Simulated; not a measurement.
TiO

Input file:

```
crystal:
  lattice:
    - [4.0790869931, 0.0, 0.0]
    - [0.0, 4.3850185176, 0.0]
    - [0.0, 0.0, 4.0790869931]
  atoms:
    - { symbol: Ti, position: [0.5, 0.5, 0.0] }
    - { symbol: Ti, position: [0.0, 0.5, 0.5] }
    - { symbol: Ti, position: [0.5, 0.0, 0.5] }
    - { symbol: O, position: [0.0, 0.5, 0.0] }
    - { symbol: O, position: [0.5, 0.0, 0.0] }
    - { symbol: O, position: [0.0, 0.0, 0.5] }
basis:
  ecutwfc: 420
kpoints:
  mp_grid: { grid: [12, 12, 12] }
hamiltonian:
  xc: pbe
scf:
  occupations: { method: gaussian, width: 0.15 }
output:
  forces: true
  stress: true
  eigenvalues: true
  write_density: true
  write_potential: true
  elf: true
  volumetric_format: npy
```

Run with:

```sh
dft run input.yaml --threads 1 --pin off --max-ram 2560MiB --backend cpu --events-out ev --progress --plain --runs-dir out
```

Below, planes, directions and counts refer to the conventional cell (a = 4.08 Å, b = 4.08 Å, c = 4.39 Å, α = 90.00°, β = 90.00°, γ = 90.00°).

Space group P4/mmm; a structure from a database of computed crystals, not necessarily the ambient phase; changed on purpose from its base cell (strain +0.0750 x Voigt [0, 1, 0, 0, 0, 0], atoms carried along); computed pressure about −11 GPa in this cell; computed without spin polarisation.

Level of theory: DFT PBE, scalar-relativistic, plane waves, PAW.

Core electrons are frozen (PAW), and the valence fields are smoothed inside the atomic spheres.

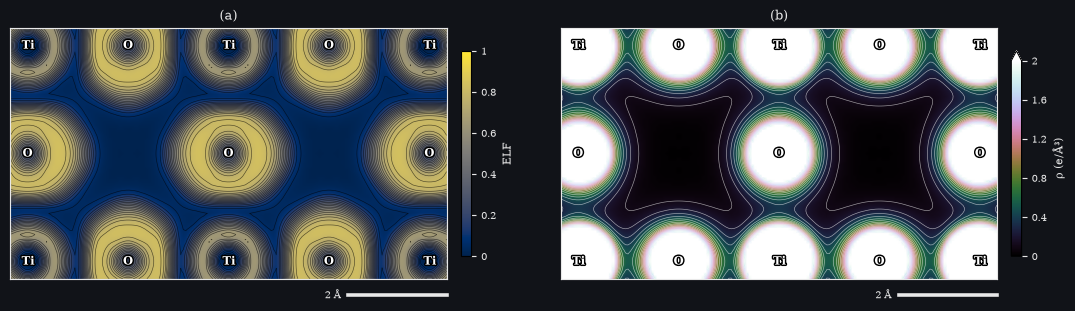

Figure 1. (a) electron localisation function; (b) valence electron density on the (100) plane of the conventional cell.

### Describe what can be read from this map.

- The plane passes through Ti and O nuclei.
- Ti–O (2.04 Å): ρ at the midpoint is about 0.53 e/Å³; the ELF peaks at about 0.80 in the valence shell of O, 0.6 Å from its nucleus, and is about 0.15 at the midpoint (no localised pair shows between them).
- Ti–O (2.19 Å): ρ is about 0.37 e/Å³ halfway; the ELF peaks at about 0.80 in the valence shell of O, 0.6 Å from its nucleus, and is about 0.10 at the midpoint: no localised pair shows between them.
- Between the atoms the lowest density in this plane is 0.01 e/Å³.
- The features right at Ti lie inside the PAW spheres, where the map follows smoothed inner orbitals and isn't to be read closely.

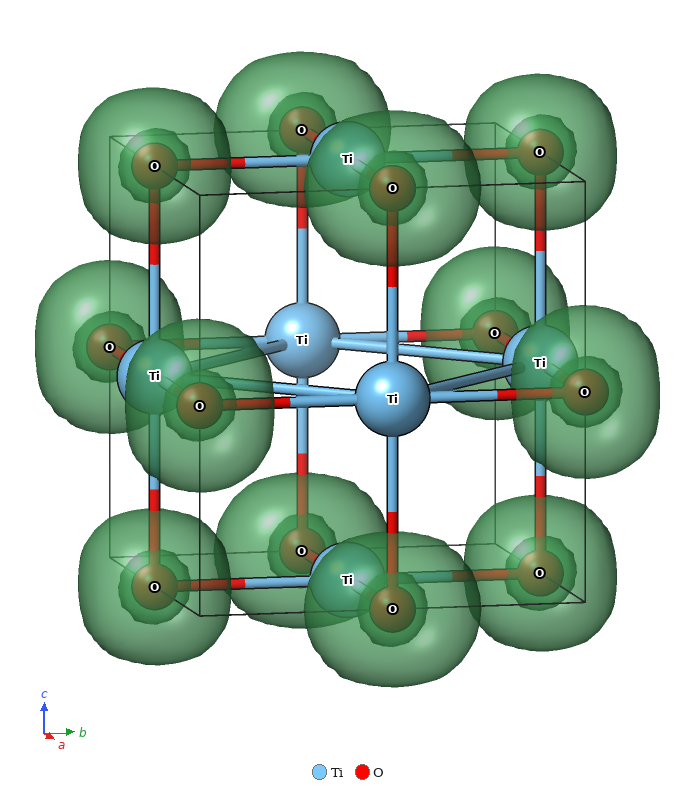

Figure 2. Isosurface of the ELF at 0.7 (green), seen slightly off an axis. Only the valence region is drawn (cores and ρ < 0.01 e/Å³ removed). Sticks mark near contacts.

### What do the ELF domains correspond to?

The surface consists of three regions wrapped around O (the valence shell of each), counted in one cell of 6 atoms. Any copies at cell faces, edges or corners count once. Profiles from the grid: Ti–Ti (2.88 Å): the ELF is about 0.20 at the midpoint (no shared electron pair shows on this line).

### Metal or insulator at this level of theory?

It has no gap at the Fermi level in this calculation; for some compounds with open d or f shells that is a failure of the functional, or of the magnetic order tried, and not a property.

Time and hardware: the PBE single point behind this (6 atoms in its input) took 36 s (wall time) on one thread of Arm Neoverse V1, with a peak memory of 0.56 GiB. The host was shared, and the program was a development build.
